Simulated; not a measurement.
## Geometry relaxation, with input and output: SiC (part 2 of 2)

SiC (F-43m, 2 atoms in the cell); DFT PBE, scalar-relativistic, plane waves, PAW, no spin polarisation; cutoff 420 eV, 10×10×10 k-mesh, Gaussian smearing of 0.02 eV. The structure derives from a Materials Project entry.

Geometry of the input (Å; fractional positions):
```
0.0000  2.1770  2.1770
2.1770  0.0000  2.1770
2.1770  2.1770  0.0000
Si 0.7500  0.7500  0.7500
C  0.0000  0.0000  0.0000
```

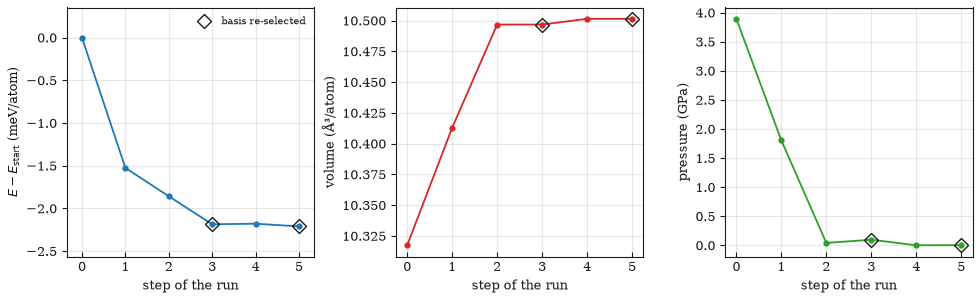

**Figure 1.** Progress of the relaxation, step by step (the first geometry is step 0 here and step 1 in the log).

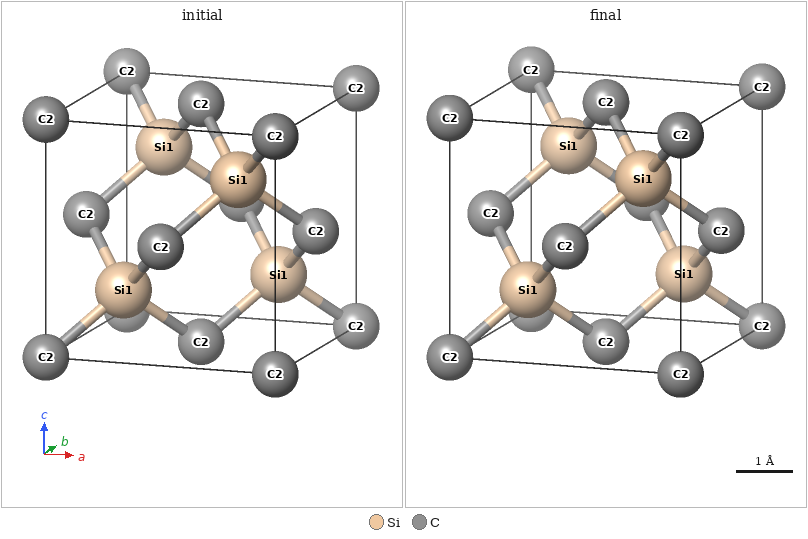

**Figure 2.** Before (left) and after (right) the relaxation, at one scale (ball-and-stick view of the cell 4 times as large as that of the calculation, set on its symmetry axes, seen slightly off an axis). The energy falls by 2.2 meV per atom in 3 geometry steps. All forces vanish by symmetry, so only the cell relaxes. Pressure: 3.90 GPa at the start and 0.00 GPa at the end. The atoms keep their places relative to the cell (all moves are under 0.005 Å). The drawn cell changes as follows: a = b = c 4.354 → 4.380 Å (+0.6 %); the volume changes by +1.8 %. Distances before and after: Si1–C2 1.885 → 1.896 Å. The space group stays F-43m (No. 216). The energy change given includes the shifts at the re-selections in mid-walk, which come without any move. A last SCF at the same geometry on a re-selected plane-wave basis shifts the energy by next to nothing (0.0 meV per atom). (Atoms are counted from 1 in the order of the input.)

```
basis re-selected at this cell: Δ(F+E_penalty+E_count) = -6.308e-5 eV, ΔP = +0.001 GPa vs the last step (what re-selecting the basis moved, of the pressure what is left beyond the Pulay correction that the steps carried, after the strain that the cell walked since its last selection, with what the two solves' SCF thresholds leave and, on support functions, any second-order correction that the steps lacked; it is no measure of the basis error at this ecutwfc). This SCF's stress stands 3.58e-3 GPa from its target on what of the cell is left free (relax.cell.stress_tol is 5.00e-2 GPa) and its largest allowed force component is 1.11e-16 eV/Å (relax.f_tol is 5.00e-3 eV/Å): within both
SCF converged after 5 iterations
Free energy (F): -887.160152 eV
Harris-Foulkes:  -887.160152 eV  (|F-HF|=2.27e-13)
Internal energy: -887.160152 eV  (E = F + TS)
E sigma→0 (E₀):  -887.160152 eV
Fermi energy:    9.979345 eV
--- Per-component energies (eV) ---
  E_band       = 27.509011
  E_kinetic    = 134.918400
  E_local      = -105.317687  (includes V_loc(G=0)·N_el)
  E_nonlocal   = 51.664507
  E_hartree    = 32.204288
  E_xc         = -105.237077
  E_vxc        = -109.023309  (∫ρ·V_xc dr)
  E_paw        = -612.021504  (= ΣΔE_a)
  E_vpaw       = -9.141486  (= ΣTr[D̂ρ^β])
  E_aug_tail   = 0.000011  (compensation charges beyond the density's cutoff)
  E_ewald      = -283.371090
  E_smearing   = -0.000000  (= −TS)
  E_closure    = 0.000000  (closes the sum)
  Σ components = -887.160152   (vs F -887.160152, Δ=0.00e0)
--- Forces (eV/Å), atoms counted from 1 ---
  atom   1  Si     0.00000000     0.00000000    -0.00000000
  atom   2  C     -0.00000000     0.00000000     0.00000000
  max |Σ_I F_I| component: 6.94e-17 eV/Å
--- Stress (GPa, compression-positive) ---
        0.003575       0.000000      -0.000000
        0.000000       0.003575       0.000000
        0.000000       0.000000       0.003575
  P = ⅓ Tr σ = 0.0036 GPa (0.036 kbar)
--- Band table (eV; the first three rows and the last of 47) ---
  k-point 0: bands = ["-5.9943", "9.2929", "9.2929", "9.2929", "15.3327", "16.4997", "16.4997", "16.4997"]
  k-point 1: bands = ["-5.8012", "8.2860", "9.1597", "9.1597", "15.6210", "16.7403", "16.7403", "16.7497"]
  k-point 2: bands = ["-5.2307", "6.1804", "8.8538", "8.8538", "15.3577", "17.1017", "17.1017", "17.9283"]
  k-point 46: bands = ["-0.8456", "2.1836", "4.5598", "4.7768", "13.9578", "17.2492", "19.1946", "20.3621"]
--- Relaxed structure (4 steps of the walk, 4 accepted, 2 SCFs on fresh bases) ---
  F+E_penalty+E_count = -887.16015223 eV   max|allowed force component| = 1.110e-16 eV/Å   (the final SCF, on the basis selected at the relaxed cell)
  cell:  # Å, volume = 21.0030 Å³
    - [6.114446439474706e-34, 2.189862970117212, 2.189862970117212]
    - [2.189862970117212, 2.496732296118839e-33, 2.189862970117212]
    - [2.189862970117212, 2.189862970117212, 1.4776578895397208e-33]
  atoms:
    - { symbol: Si, position: [0.75, 0.75, 0.75] }
    - { symbol: C, position: [5.547636400523346e-34, -5.363329543363102e-34, -4.1469042861054916e-34] }
```

### Trajectory as extended XYZ (Å, eV, eV/Å), 6 frames, from step=1 to step=6
```
2
Lattice="0.0000 2.1770 2.1770 2.1770 0.0000 2.1770 2.1770 2.1770 0.0000" Properties=species:S:1:pos:R:3:forces:R:3 step=1 energy=-887.15573 pressure_GPa=3.90
Si    3.2655    3.2655    3.2655    0.0000   0.0000   0.0000
C     0.0000    0.0000    0.0000    0.0000   0.0000   0.0000
2
Lattice="0.0000 2.1837 2.1837 2.1837 0.0000 2.1837 2.1837 2.1837 0.0000" Properties=species:S:1:pos:R:3:forces:R:3 step=2 energy=-887.15878 pressure_GPa=1.81
Si    3.2755    3.2755    3.2755    0.0000   0.0000   0.0000
C     0.0000    0.0000    0.0000    0.0000   0.0000   0.0000
2
Lattice="0.0000 2.1895 2.1895 2.1895 0.0000 2.1895 2.1895 2.1895 0.0000" Properties=species:S:1:pos:R:3:forces:R:3 step=3 energy=-887.15945 pressure_GPa=0.04
Si    3.2843    3.2843    3.2843    0.0000   0.0000   0.0000
C     0.0000    0.0000    0.0000    0.0000   0.0000   0.0000
2
Lattice="0.0000 2.1895 2.1895 2.1895 0.0000 2.1895 2.1895 2.1895 0.0000" Properties=species:S:1:pos:R:3:forces:R:3 step=4 energy=-887.16010 pressure_GPa=0.10
Si    3.2843    3.2843    3.2843    0.0000   0.0000   0.0000
C     0.0000    0.0000    0.0000    0.0000   0.0000   0.0000
2
Lattice="0.0000 2.1899 2.1899 2.1899 0.0000 2.1899 2.1899 2.1899 0.0000" Properties=species:S:1:pos:R:3:forces:R:3 step=5 energy=-887.16009 pressure_GPa=0.00
Si    3.2848    3.2848    3.2848    0.0000   0.0000   0.0000
C     0.0000    0.0000    0.0000    0.0000   0.0000   0.0000
2
Lattice="0.0000 2.1899 2.1899 2.1899 0.0000 2.1899 2.1899 2.1899 0.0000" Properties=species:S:1:pos:R:3:forces:R:3 step=6 energy=-887.16015 pressure_GPa=0.00
Si    3.2848    3.2848    3.2848    0.0000   0.0000   0.0000
C     0.0000    0.0000    0.0000    0.0000   0.0000   0.0000
```

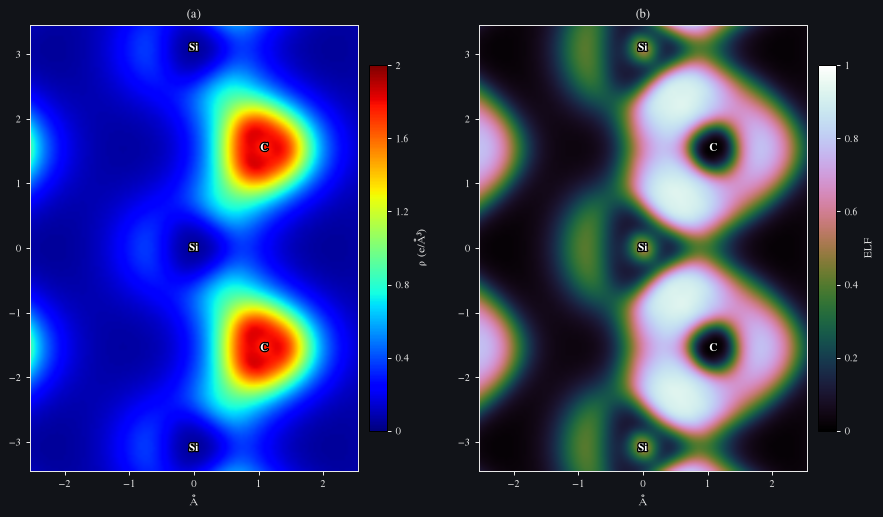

**Figure 3.** (a) valence electron density; (b) ELF on the (011) plane of the conventional cell. The section cuts through Si and C sites. Si–C (1.90 Å): ρ is about 0.87 e/Å³ halfway; the ELF peaks at about 0.95 between the atoms, which marks a shared electron pair. Away from the nuclei the density in this plane falls to 0.05 e/Å³ at its lowest. The plotted fields are those of the smooth pseudo-waves, so they aren't physical inside the PAW spheres.

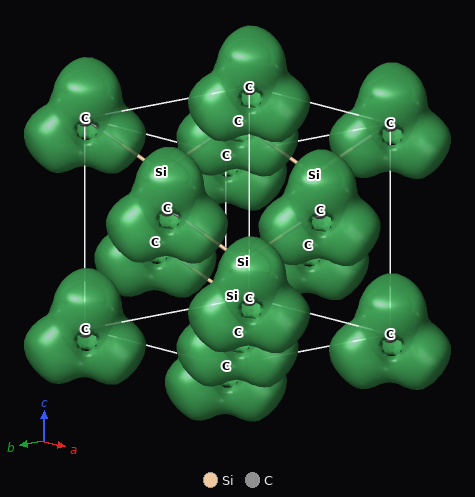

**Figure 4.** Isosurface of the ELF at 0.7 (green), seen at an oblique angle. Core shells and regions of very low density are left out. Sticks mark near contacts. The outline is the cell set on symmetry axes. Profiles from the grid: Si–C (1.90 Å): the ELF peaks at about 0.95 between the atoms (localised, shared-pair bonding).

### Summary

```json
{"quantity": "outcome", "value": "converged"}
{"quantity": "space group (tolerance 0.01 Å)", "value": "F-43m (216)"}
{"quantity": "electrons treated", "value": "8"}
{"quantity": "free energy", "value": "−887.1602 eV"}
{"quantity": "Fermi energy", "value": "9.979 eV"}
{"quantity": "gap on the k-point mesh", "value": "1.37 eV"}
{"quantity": "pressure", "value": "0.00 GPa"}
{"quantity": "final volume", "value": "21.00 Å³"}
{"quantity": "largest force (length of the vector) at the end", "value": "under 0.001 eV/Å"}
{"quantity": "final cell", "value": "a = 3.097 Å, b = 3.097 Å, c = 3.097 Å, α = 60.00°, β = 60.00°, γ = 60.00°"}
{"quantity": "wall time", "value": "9.3 s (CPU time 17 s)"}
{"quantity": "peak memory", "value": "0.32 GiB"}
```

Hardware used: 4 threads of AMD EPYC (Zen 3). The host was shared, and the program was a development build.
